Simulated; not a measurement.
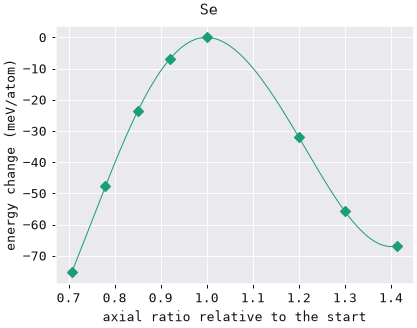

**Figure.** Energy change against relative axial ratio for Se, space group Fd-3m (No. 227).

The energy change is −75.28 meV/atom at relative axial ratio 0.707 and −66.79 meV/atom at 1.414; the lowest computed point is at relative axial ratio 0.707 (−75.28 meV/atom), at the edge of the range, so the minimum may lie beyond it; the curve passes over a maximum at 1.000 (0.00 meV/atom).

How it was computed, with an electronic-structure code: deformation of a crystal at fixed volume, lengths along the axis scaled against those across it, fractional coordinates fixed, by plane-wave density functional theory with PAW datasets, free energies less that of the undisturbed cell; scalar-relativistic. Level: LDA, no spin polarisation.

```
       setting                              value
   wave cutoff                             420 eV
        k mesh                           14×14×14
   occupations                           Gaussian
smearing width                            0.15 eV
       k shift             (0, 0, 0) (mesh steps)
         start                           as given
          path                         tetragonal
axis direction  (0, 0, 1) (Cartesian unit vector)
```

The given structure:
```xyz
2
Lattice="0.0000 3.1256 3.1256 3.1256 0.0000 3.1256 3.1256 3.1256 0.0000" Properties=species:S:1:pos:R:3 pbc="T T T"
Se    3.1256    3.1256    3.1256
Se    4.6883    4.6883    4.6883
```

Keep in mind: reference crystal is not relaxed.

Cost: 8 of the runs behind this (LDA single point; inputs of 2 atoms) took 6.7 to 16 s of wall time each (median 14 s), on one thread (processor not recorded). Launch command: `dft run input.yaml --threads 1 --pin off --max-ram 1228MiB --backend cpu --events-out ev --progress --plain --runs-dir out`. The program was a development build.
